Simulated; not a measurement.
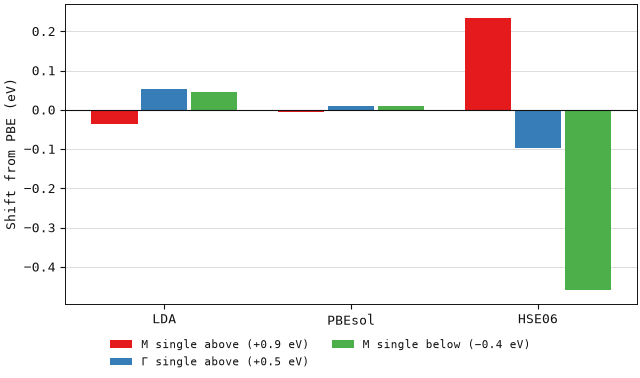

Levels near the Fermi level of Ti3Al, space group P-6m2, 4 atoms in the cell (a = 2.928 Å, c = 9.226 Å (hexagonal axes)), a metal, by four methods on one cell, as shifts from PBE. Each level is counted from the Fermi level of its run and named by k point, degeneracy (spin aside) and side; the legend gives its PBE energy.

Question: Which method departs most from PBE, and how?

Answer: HSE06: it moves M single above by +0.23 eV, Γ single above by −0.10 eV and M single below by −0.46 eV. At these levels the other methods stay within 0.05 eV of PBE.

| method | M single above (eV) | Γ single above (eV) | M single below (eV) |
| --- | --- | --- | --- |
| LDA | 0.86 | 0.51 | −0.36 |
| PBE | 0.90 | 0.46 | −0.41 |
| PBEsol | 0.89 | 0.47 | −0.40 |
| HSE06 | 1.13 | 0.36 | −0.87 |

Settings. LDA: built-in PAW, 10×10×3 k mesh, 420 eV cutoff, Fermi-Dirac smearing of 0.05 eV. PBE: built-in PAW, 10×10×3 k mesh, 420 eV cutoff, Fermi-Dirac smearing of 0.05 eV. PBEsol: built-in PAW, 10×10×3 k mesh, 420 eV cutoff, Fermi-Dirac smearing of 0.05 eV. HSE06: built-in PAW, 6×6×2 k mesh in the self-consistent step, 420 eV cutoff, Fermi-Dirac smearing of 0.05 eV. No run carries moments or holds spin-orbit coupling.

The cell comes from a database of computed structures, and whether it is the stable form of this composition wasn't checked. LDA, PBEsol and HSE06: the PAW data sets were made with another functional. HSE06: the k mesh is coarse, so the values aren't converged, least of all with exact exchange. The meshes or smearings differ, which moves the Fermi levels.

Timing: 4 timed runs behind this (inputs of 4 atoms) took 3.8 to 23 s of wall time each, on 1 to 2 threads of various Intel Xeon processors. Of these: PBEsol single point, 3.8 s on one thread; LDA single point, 3.8 s on 2 threads; PBE single point, 4.2 s on 2 threads. Launch command of the longest: `dft run input.yaml --threads 2 --pin off --max-ram 5632MiB --backend cpu --events-out ev --progress --plain --runs-dir out`. This isn't a like-for-like benchmark. The hosts were shared, so the times are rough. The program was a development build.
